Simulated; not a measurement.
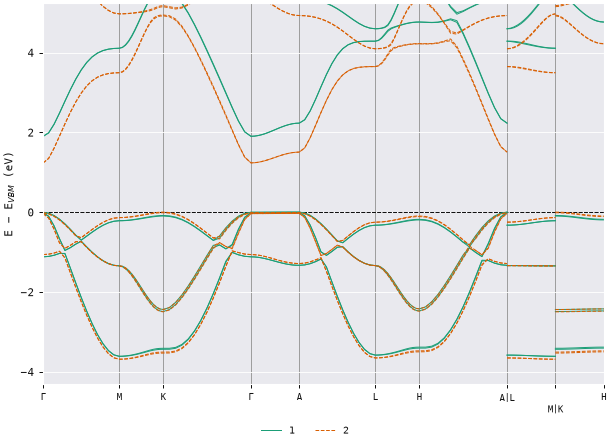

Band structures of CdS, space group P3m1 (No. 156), 2 atoms in the cell (a = 4.261 Å, c = 5.804 Å (hexagonal axes)), by two methods on the same cell. Each is counted from its own valence-band top.

**Which curve is which? The methods: LDA+SOC, r2SCAN+SOC.**

1 is r2SCAN+SOC; 2 is LDA+SOC. r2SCAN+SOC gives a gap of 1.90 eV along the path and LDA+SOC gives a gap of 1.23 eV along the path.

Settings. r2SCAN+SOC: built-in PAW, spin-orbit coupling, no magnetisation, 5×5×4 k mesh, 500 eV cutoff, Fermi-Dirac smearing of 0.05 eV. LDA+SOC: built-in PAW, spin-orbit coupling, no magnetisation, 5×5×4 k mesh, 420 eV cutoff, Fermi-Dirac smearing of 0.05 eV.

Bands are joined in order of energy. The PAW data sets were made with another functional. LDA, GGA and most meta-GGA functionals understate gaps. The usual form of CdS is wurtzite or zincblende.

Wall-clock times with 2 atoms in the input: LDA band structure with spin-orbit coupling, 25 s on 2 threads of Arm Neoverse V1; r2SCAN band structure with spin-orbit coupling, 76 s on 2 threads of Arm Neoverse V2. This isn't a like-for-like benchmark. The hosts were shared, and the program was a development build.
